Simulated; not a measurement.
# A point defect in Al3GaN4: what the electrons do

Supercell: a = 8.80 Å, b = 8.80 Å, c = 8.80 Å, α = 90.00°, β = 90.00°, γ = 90.00°.

These are results of DFT PBE, scalar-relativistic, plane waves, PAW, not measurements.

Core electrons are frozen (PAW), so the maps are meaningful between the atoms, not at the nuclei.

### 1. The defect

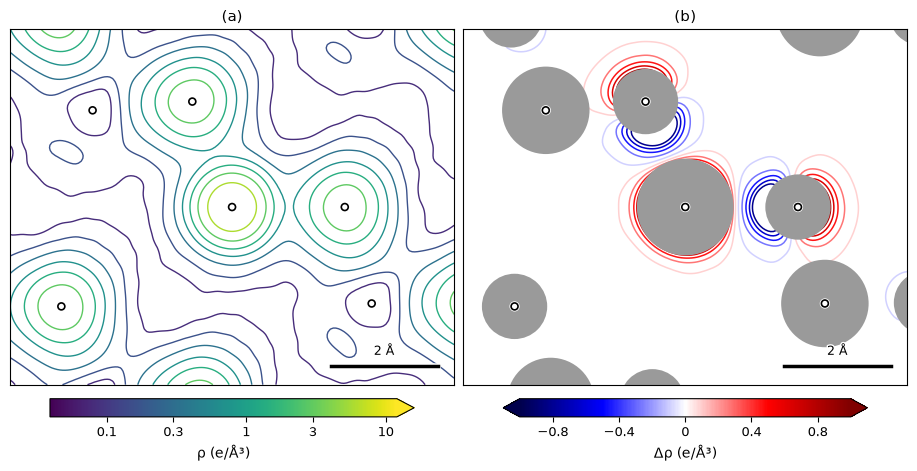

A point defect in Al3GaN4, in a 64-site supercell (relaxed): (a) valence pseudo-density and (b) its difference from the perfect crystal, on a plane through the defect site (centre) and two of its neighbours; periodic copies of the defect may show near the edges. Circles mark nuclei; grey discs cover the cores in (b).

Host space group P-43m; k mesh 2×2×2, Gaussian smearing of 0.05 eV; spin-polarised. The host cell comes from a database of computed structures, not from a measurement. Periodic copies of the defect are only 8.8 Å apart, so its states may overlap. The defect started at one place with small seeded moments; other sites and spin states weren't tried.

Which defect is it: interstitial Li, interstitial H or In on an aluminium site?

Answer. In on an aluminium site: the site holds an atom whose density differs from that of its host twins. Counted by group, the number of valence electrons is unchanged (the map also holds the semicore shells that the PAW files keep).

### 2. States near the Fermi level

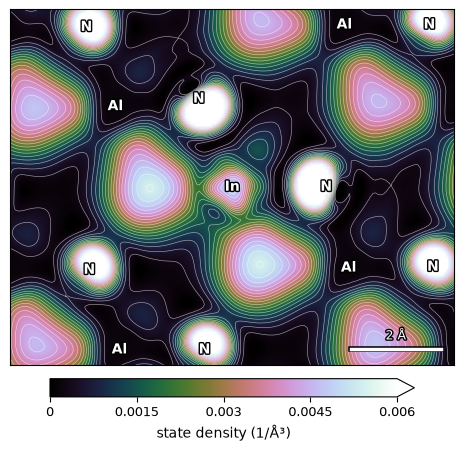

In on an aluminium site in Al3GaN4 (64-site supercell, relaxed). Density of the Kohn–Sham states between +1.63 and +2.24 eV from the Fermi level (set midway between the highest filled and lowest empty level), scaled to one electron: a map on a plane through the defect site (centre) and two of its neighbours; periodic copies of the defect may show near the edges.

Is this a localised defect state, and where does it sit?

Answer. The state is spread over much of the cell: about 10 % lies on the five atoms within 2.1 Å of the site, out of 64. Shares are sums over atomic cells sized by the Bader volumes. Projected on a minimal set of atomic orbitals, a measure other than the cells, its character is Al 3p (40 %), N 2s (30 %) and Ga 4p (15 %). The window holds 1 spin-orbital, empty. The perfect supercell's gap on this k mesh is 3.5 eV (semilocal functionals narrow gaps, and a coarse mesh can miss the band edges).

### 3. Changing the charge

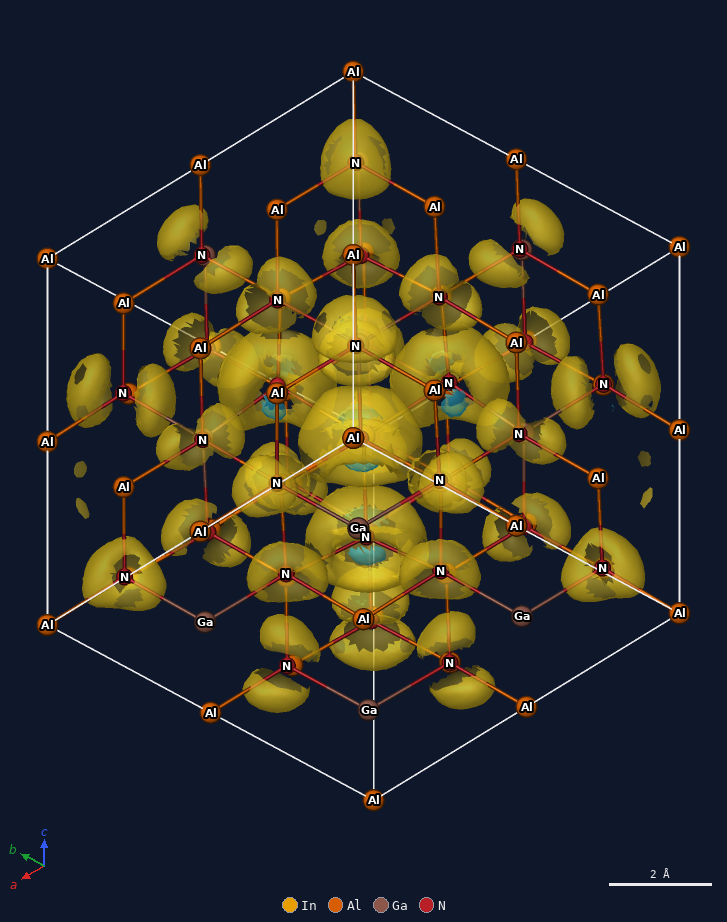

*In on an aluminium site in Al3GaN4 (64-site supercell, charge +1 at the neutral defect's positions). Change of density from the neutral defect, for each electron removed, positive where density is lost: yellow surfaces at +0.003 and cyan ones at −0.003 1/Å³, in the supercell (defect at the centre) seen at an oblique angle (the regions close to the nuclei are left out). Cores are masked to 0.9 Å (In), 0.8 Å (Al), 0.8 Å (Ga) and 0.6 Å (N).*

Host space group P-43m; k mesh 2×2×2, Gaussian smearing of 0.05 eV; spin-polarised; the charge is compensated by a uniform background, with no correction for the cell's size. The host cell comes from a database of computed structures, not from a measurement. Periodic copies of the defect are only 8.8 Å apart, so its states may overlap. The defect started at one place with small seeded moments; other sites and spin states weren't tried.

Where does the charge come from or go?

Answer. The map is the change of the whole density, so it holds the host's screening as well as the carrier: under 10 % of it stands above the even share that like atoms far from the site hold, and about 15 % lies on the five atoms within 2.1 Å of the site, out of 64. Shares are sums over atomic cells sized by the Bader volumes. Neither charge state keeps a moment in this calculation; in the one with an odd electron count both spins share partly filled bands, which isn't shown to be the ground state. The charged cell has no gap at its Fermi level and the moment changes by less than the charge: the charge is exchanged largely with partly filled bands or levels, so in this small cell it isn't a clean charge state of the defect, whatever the isolated defect does.

Run times: 100 s (neutral defect), 3.8 s (perfect supercell), 14 s (state densities) and 100 s (charged defect), on 8 threads of Intel(R) Xeon(R) 6975P-C (Granite Rapids), with other jobs on the host.
